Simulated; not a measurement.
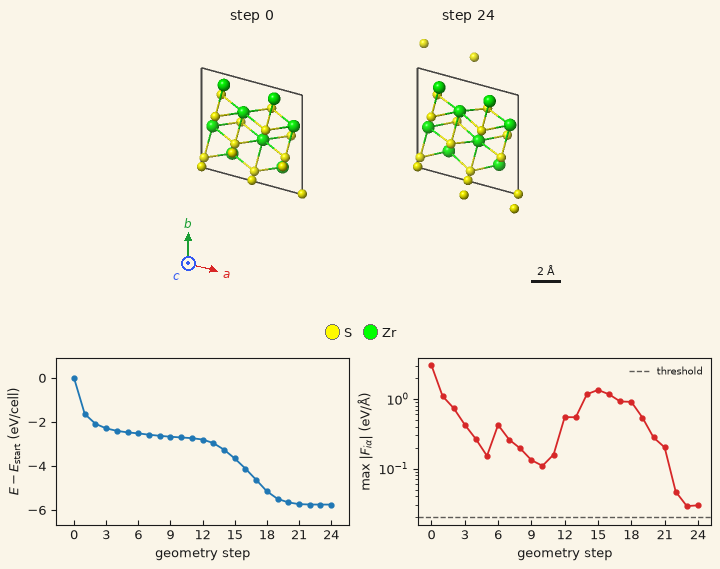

First and last geometry of a relaxation of a slab of composition ZrS₂ (cut from the P-3m1 phase), with the history of the run. Style: ball-and-stick. Shown: the 2 × 1 repeat of the cell, outlined in the plane, without the vacuum, along the c axis.

Case: (1 0 1) slab, atoms relaxed. The slab is the (1 0 1) face of ZrS2.

The calculation used DFT PBEsol, scalar-relativistic, plane waves, PAW. Set-up: plane-wave cutoff 420 eV; k-point mesh 8 × 4 × 1; occupations gaussian; smearing width 0.05 eV; no spin polarisation; dipole correction; atoms relaxed in a fixed cell; force threshold 0.02 eV/Å; at most 60 steps.

Question: Did the run converge, and what did it change?

Answer: The run was cut off at its time limit before the relaxation converged, so the last structure is only a point on the way. The largest moves relative to the layer's centre, 3.16 Å, are those of S atoms. By element the largest moves are S 3.16 Å, Zr 0.18 Å. The cell stays as it was. Some distances before and after: S–Zr 4.433 → 2.427 Å, S–Zr 2.549 → 2.428 Å, S–Zr 2.549 → 2.616 Å, S–Zr 2.549 → 2.494 Å. New near contacts form: S–Zr (4.43 → 2.43 Å). Bond angles that change, for instance: S–Zr–S 180.0° → 107.0°, S–Zr–S 90.7° → 160.8°, S–Zr–S 90.7° → 84.7°. After 24 geometry steps the energy has fallen by 5.749 eV per cell of the calculation. Largest force component: 3 eV/Å at the start, 0.03 eV/Å at the end. The run took 38 min on 1 thread of Arm Neoverse V1 (shared host), peak memory 0.89 GiB.
